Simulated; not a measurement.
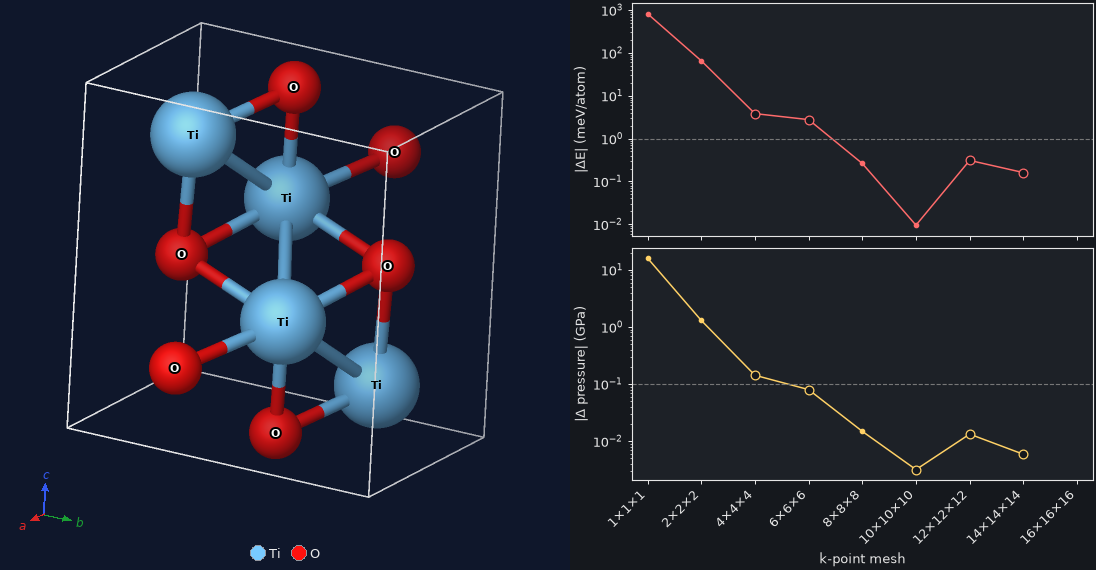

Beside the plot: the structure.

One cell, run at 9 values of the k-point mesh.
- system: Ti$_{4}$O$_{5}$ (I4/m, 9 atoms in the cell)
- method: unnamed code, DFT PBE, scalar-relativistic, plane waves, PAW; cutoff 420 eV, Gaussian smearing of 0.1 eV
ΔE is the free energy less its value at the densest setting, 16×16×16.
Dashed lines or grey bands mark the tolerance: 1 meV/atom and 0.1 GPa.
On logarithmic panels, open markers lie below the reference value and filled ones above.
The atoms sit off their equilibrium sites.

What is enough for the free energy to 1 meV/atom?

Answer. The free energy is within 1 meV/atom of the densest setting's value from 8×8×8 on. It is off by 820 meV/atom at 1×1×1, 3.8 meV/atom at 4×4×4 and 2.8 meV/atom at 6×6×6 (on both sides of it). The system is metallic at this level.

How does the pressure behave (tolerance 0.1 GPa)?

Answer. The pressure is within 0.1 GPa of the densest setting's value from 6×6×6 on. It is off by 16 GPa at 1×1×1, 1.3 GPa at 2×2×2 and 0.14 GPa at 4×4×4 (on both sides of it).

Timing: 9 timed runs behind this (PBE single point; inputs of 9 atoms) took 0.95 to 75 s of wall time each (median 8.4 s), on 2 threads of Intel Xeon at 2.5 GHz (Skylake/Cascade Lake) or Intel Xeon at 2.7 GHz. The hosts were shared, and the program was a development build.
